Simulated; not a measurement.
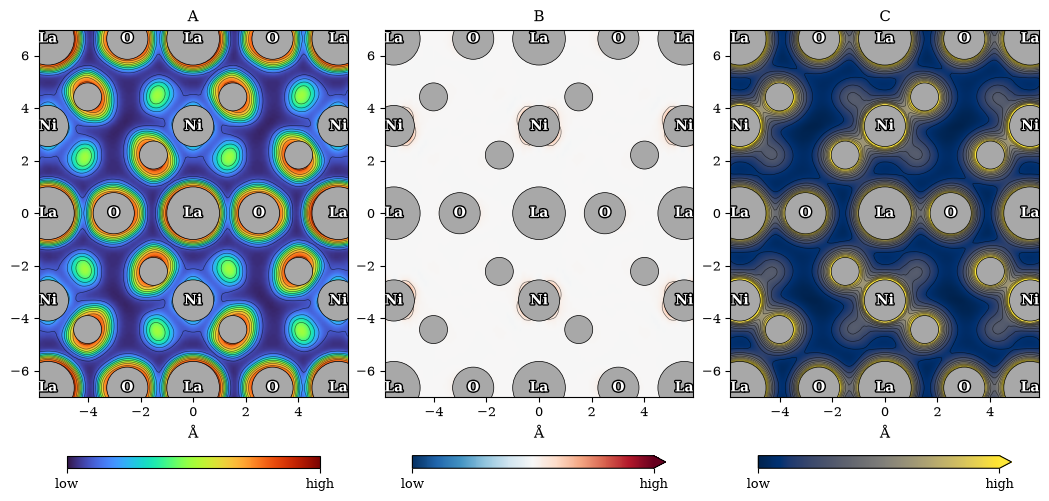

LaNiO$_{3}$: 3 fields on the (010) plane of the conventional cell, with unlabelled colour scales. Grey discs cover the atomic cores.

Space group R-3c; computed pressure about −4 GPa in this cell; spin-polarised.

Level of theory: Kohn-Sham DFT of a periodic cell, PBE, built-in PAW.

Question: Match the panels to the quantities (electron localisation function, spin density and valence pseudo-density).

Answer: Panel A: electron localisation function. Panel B: spin density (confined to the magnetic sites and close to zero elsewhere). Panel C: valence pseudo-density. From the grid: La–O (2.50 Å): the density is about 0.38 e/Å³ at the midpoint; the ELF is about 0.20 at the midpoint; no localised pair shows between them.

The PBE single point behind this (10 atoms in its input) took 16 s on 4 threads of Arm Neoverse V1, with a peak memory of 0.74 GiB. The host was shared, so the time is rough. The program was a development build.
